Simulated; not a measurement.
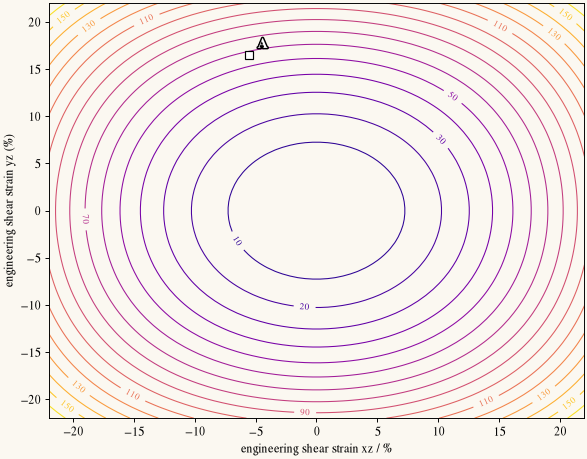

Ba (Fm-3m, No. 225; 1 atom in the cell). The energy is mapped over two homogeneous strains (x, y and z along the cube axes). Coordinates scanned: (1) engineering shear strain xz; (2) engineering shear strain yz. Nothing is relaxed (symmetry fixes all fractional coordinates). The scan uses a 9 × 9 grid; 15 points were computed and 66 follow by symmetry. Points are written as (first, second). All energies are given in meV/atom relative to the lowest grid point. Computed with an electronic-structure code, DFT PBE, scalar-relativistic, plane waves, PAW. Settings: cutoff 420 eV, k-mesh 12×12×12, gaussian smearing 0.15 eV, no spin polarisation.

The picture shows contour lines labelled in meV/atom, the point A. Between grid points the surface is interpolated.

**Which way does the force act at A, and how strong is it?**

A, at (−5.5 %, 16.5 %), is not a stationary point. The computed force is 1.8 meV/atom for each 1 % towards larger values of engineering shear strain xz and 6.4 meV/atom for each 1 % towards smaller values of engineering shear strain yz.

Run time: the run behind this needed 5.2 min on one thread of AMD EPYC 7R43 (Zen 3). The command was `dft run input.yaml --threads 1 --pin off --max-ram 2048MiB --backend cpu --events-out ev --progress --plain --runs-dir out`. The host was shared, and the program was a development build.
